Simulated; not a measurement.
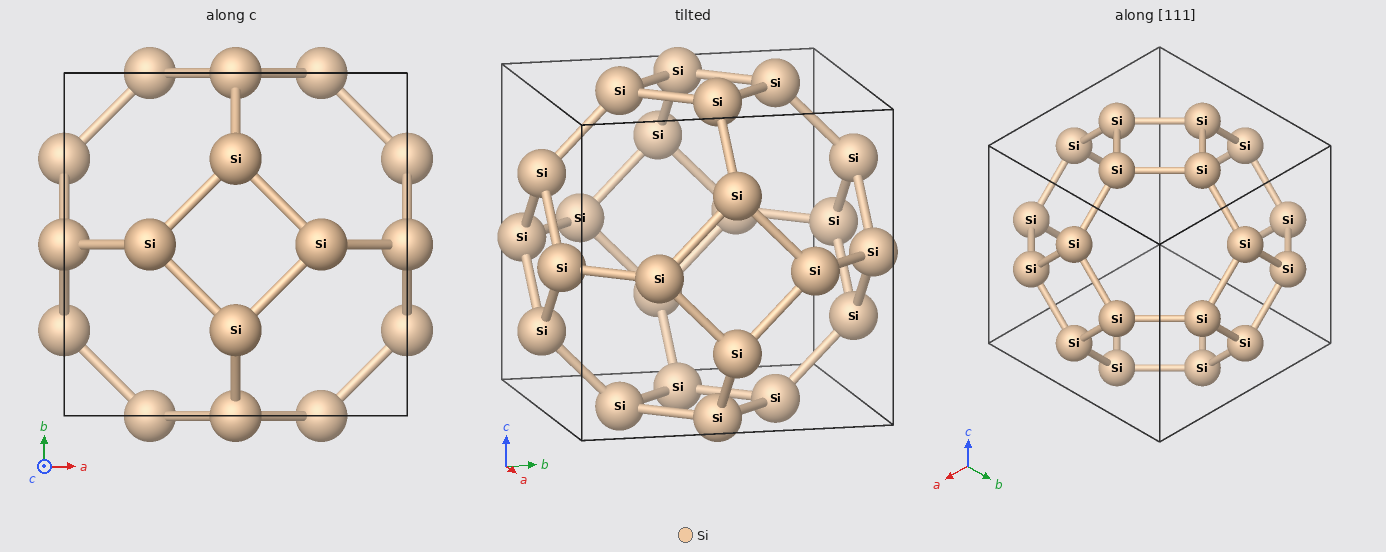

The figure gives a ball-and-stick picture of the atoms, viewed along the c axis, slightly off an axis and along [111]. Atoms at the boundary of the conventional unit cell (the box) are drawn once for each face, edge or corner they touch.

- The element is silicon.
- Space group Im-3m (No. 229), lattice body-centred cubic.
- The cell holds twelve atoms.
- The Si atoms are each bonded to four Si.
- The bonds build a three-dimensional framework.

The model was built from a structure listed in the Materials Project. Cell shown after relaxation with the program, DFT PBEsol, scalar-relativistic, plane waves, PAW.

Timing: the PBEsol cell relaxation behind this (6 atoms in its input) took 17 s on one thread (processor not recorded). The program was a development build.
